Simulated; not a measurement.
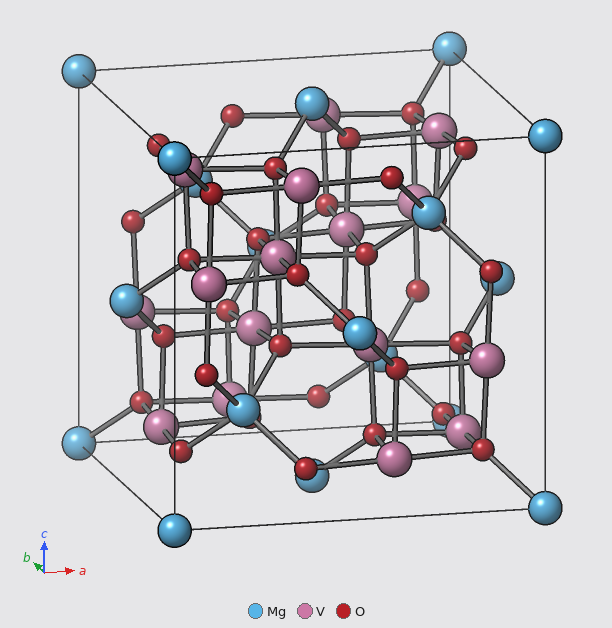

Ball-and-stick drawing of the structure, looking slightly off an axis. The wireframe shows the conventional unit cell. Cell: a = 8.49 Å, b = 8.49 Å, c = 8.49 Å, α = 90.00°, β = 90.00°, γ = 90.00°.

About the cell: it is a structure as deposited in the Crystallography Open Database, scaled to 102.7 % of the listed volume, and it is unrelaxed. It was the input of a calculation with the program.

**Explain the picture.**

The formula is MgV2O4. Space group: Fd-3m (No. 227). Lattice: face-centred cubic. In terms of structure types, this is spinel. There are 56 atoms in the cell: 8 Mg, 16 V, 32 O. Mg is linked to four O in a tetrahedral arrangement at about 2.0 Å. About every V there are six O in an octahedral arrangement at about 2.1 Å. O is coordinated by three V and one Mg (about 2.1 Å to V, 2.0 Å to Mg). Some metal-metal contacts may not be counted. The bonds build a three-dimensional framework.

Results below were computed with an electronic-structure code, DFT, PAW plane waves, PBE+U; the settings were a cutoff energy of 420 eV, k-points about 0.26 Å⁻¹ apart, cold smearing of 0.015 eV, U_eff = 3.29 eV on V d, collinear spins.

**Which atoms carry magnetic moments in this run, and how do they order?**

The state reached is antiferromagnetic. Sizes: V 1.5 to 1.6 μB; net moment 0.0 μB in the run's cell of 14 atoms.

**Classify it as metallic or gapped, with the value.**

A semiconductor at this level, with a gap of 1.95 eV on the k-mesh.

**Give the Bader charge of each element.**

Mg +1.72 e; V +1.90 e; O -1.38 e.

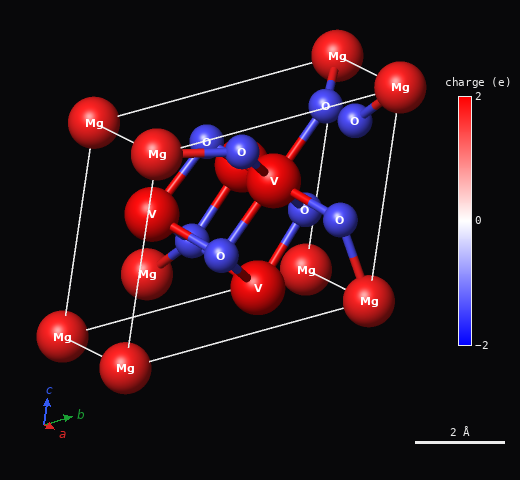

The atoms coloured by those charges. The run's cell of 14 atoms is drawn, so axes and origin can differ from the first picture.

**Do the forces and the stress vanish for this geometry?**

No. The largest force is 0.42 eV/Å, on O. The pressure is 1.7 GPa, so the cell would expand. The stress isn't hydrostatic: its largest component is 3.6 GPa in size.

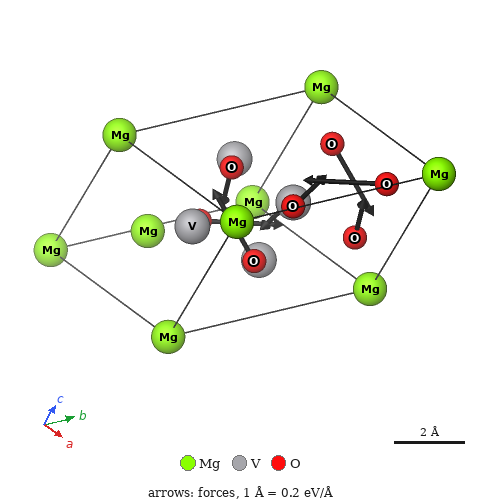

The forces as arrows. The run's cell of 14 atoms is drawn, so axes and origin can differ from the first picture.

Time and hardware: the run behind this (14 atoms in its input) took 4.4 min (wall time) on 2 threads (processor not recorded). The program was a development build.
